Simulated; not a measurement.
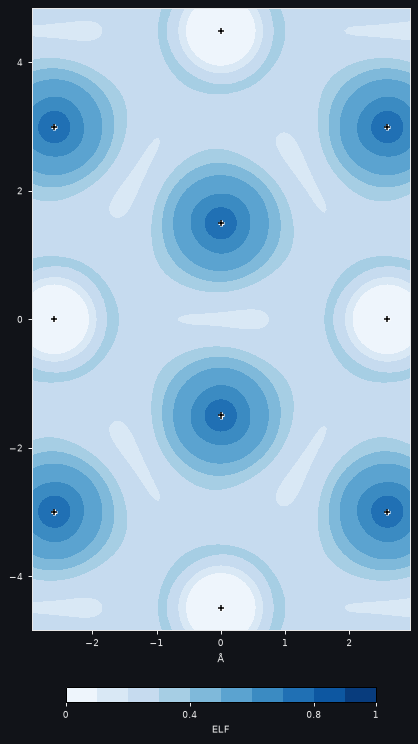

The electron localisation function on a plane through atoms (crosses mark nuclei in the plane).

Computed with DFT PBE, scalar-relativistic, plane waves, PAW.

Candidates:
A. Ti, a = 6.16 Å, b = 7.11 Å, c = 2.97 Å, α = 130.48°, β = 121.21°, γ = 90.00°. Space group C2/m; a cell that goes back to a database of computed crystals (as listed there, or changed since), not necessarily the ambient phase; computed pressure about −4 GPa in this cell; computed without spin polarisation.
B. AlP, a = 3.89 Å, b = 3.89 Å, c = 6.38 Å, α = 90.00°, β = 90.00°, γ = 120.00°. Space group P6₃mc; a cell that goes back to a database of computed crystals (as listed there, or changed since), not necessarily the ambient phase.
C. SnAu₅, a = 5.18 Å, b = 5.18 Å, c = 14.64 Å, α = 90.00°, β = 90.00°, γ = 120.00°. Space group R32; computed without spin polarisation.

### Which candidate gave the map?

Candidate C: SnAu₅ on the (001) plane of the conventional cell, which holds Sn and Au. Sn–Au (2.99 Å): the ELF is about 0.25 at the midpoint (no localised pair shows between them). Au–Au (2.99 Å): the ELF is about 0.20 at the midpoint; no shared electron pair shows on this line.

Cost: 3 timed runs behind this (PBE cell relaxation; inputs of 4 to 6 atoms) took 10 s to 9.1 min of wall time each, on 1 to 8 threads of Arm Neoverse V1 or Intel Xeon Platinum 8488C (Sapphire Rapids). The hosts were shared with other jobs. The program was a development build.
